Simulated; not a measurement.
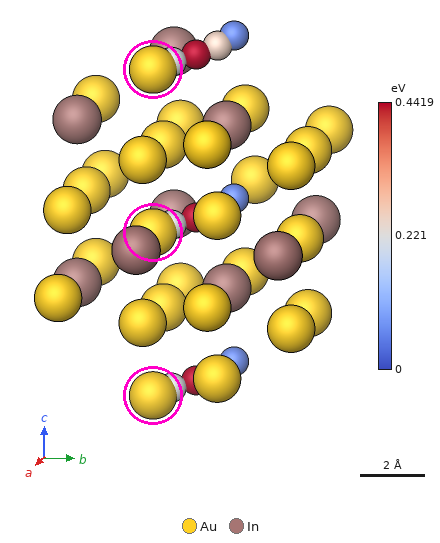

A search for the minimum-energy path of a defect cell of composition In$_{4}$Au$_{11}$ with an Au vacancy (15 atoms in the cell) by the nudged elastic band. Images are numbered from 0 (start) to 4 (end). The start is drawn whole; smaller spheres mark the moving atoms (Au) in the later images, joined by lines and coloured by the energy of the image relative to the start. The picture is a spheres-only view of the atoms within 5.6 Å of the middle of the path, seen slightly off an axis. The moving atom is ringed, with any periodic copies.

Computed with an electronic-structure code, DFT, PAW plane waves, PBE.

Input file:
```yaml
crystal:
  lattice:
    - [5.904234, 0.0, 0.0]
    - [0.0, 9.557126, 0.0]
    - [0.0, 0.0, 5.203459]
  atoms:
    - { symbol: Au, position: [0.00278244, 0.2523493, 0.6620281] }
    - { symbol: Au, position: [0.49610682, 0.001105, 0.32805575] }
    - { symbol: In, position: [0.00068109, -0.00093588, 0.33533828] }
    - { symbol: In, position: [0.49663465, 0.25138396, 0.66904244] }
    - { symbol: Au, position: [0.25335602, 0.00313896, 0.82770523] }
    - { symbol: Au, position: [0.74134779, 0.24977066, 0.1640109] }
    - { symbol: Au, position: [0.25508207, 0.24913226, 0.16223672] }
    - { symbol: Au, position: [-0.00330123, 0.74955958, 0.66903294] }
    - { symbol: Au, position: [0.49790073, 0.49768582, 0.32783668] }
    - { symbol: In, position: [-0.00030143, 0.50049831, 0.32544449] }
    - { symbol: In, position: [0.50845287, 0.74959983, 0.66364347] }
    - { symbol: Au, position: [0.24666073, 0.503292, 0.83124819] }
    - { symbol: Au, position: [0.74784668, 0.49908944, 0.83781954] }
    - { symbol: Au, position: [0.75131206, 0.74731655, 0.17340885] }
    - { symbol: Au, position: [0.25113485, 0.75372751, 0.16244137] }
kpoints:
  mp_grid: { grid: [3, 2, 3] }
magnetization:
  spin_polarized: false
scf:
  occupations: { method: fermi_dirac, width: 0.1 }
hamiltonian:
  pseudopotentials: { kind: paw }
  xc: pbe
basis:
  ecutwfc: 420
neb:
  images: 3
  relax_end_points: true
  climbing: true
  f_tol: 0.1
  max_iterations: 40
  order_check: false
  final_atoms:
    - { symbol: Au, position: [0.00278244, 0.2523493, 0.6620281] }
    - { symbol: Au, position: [0.49610682, 0.001105, 0.32805575] }
    - { symbol: In, position: [0.00068109, -0.00093588, 0.33533828] }
    - { symbol: In, position: [0.49663465, 0.25138396, 0.66904244] }
    - { symbol: Au, position: [0.25335602, 0.00313896, 0.82770523] }
    - { symbol: Au, position: [0.74134779, 0.24977066, 0.1640109] }
    - { symbol: Au, position: [0.25508207, 0.24913226, 0.16223672] }
    - { symbol: Au, position: [-0.25192371, 0.9995777, 0.83297087] }
    - { symbol: Au, position: [0.49790073, 0.49768582, 0.32783668] }
    - { symbol: In, position: [-0.00030143, 0.50049831, 0.32544449] }
    - { symbol: In, position: [0.50845287, 0.74959983, 0.66364347] }
    - { symbol: Au, position: [0.24666073, 0.503292, 0.83124819] }
    - { symbol: Au, position: [0.74784668, 0.49908944, 0.83781954] }
    - { symbol: Au, position: [0.75131206, 0.74731655, 0.17340885] }
    - { symbol: Au, position: [0.25113485, 0.75372751, 0.16244137] }
```

Command:
```bash
dft run input.yaml --threads 4 --pin off --max-ram 8192MiB --backend cpu --events-out ev --progress --plain --runs-dir out
```

Describe the path and its energy.

Answer. It is a vacancy jump: a nearby atom moves into the empty site and leaves its own site empty. An Au atom travels furthest, 2.86 Å from end to end, roughly along [−1 1 1], on a path that bends up to 0.09 Å away from the straight line. At the highest image its nearest neighbour (In) is 2.73 Å away, against 2.88 Å at the start, and the surrounding atoms stand up to 0.35 Å off the mean of their end positions. The energy climbs by 0.44 eV to image 2 and then falls by 0.38 eV, so the end point sits at +0.06 eV. The band converged in 7 iterations. The largest component of the band force went from 1.9 to 0.036 eV/Å. The climbing image converged on the top of the path. Its curvatures weren't checked. The force threshold of 0.1 eV/Å is loose, so the barrier is approximate.

Limits of the set-up: the k-point mesh is coarse for a cell with partly filled bands; the periodic images lie only 5.2 Å apart, so the values are limited by the cell's size.

Cost: 7.9 min on 4 threads of Arm Neoverse V1 (shared host), peak memory 2.3 GiB.
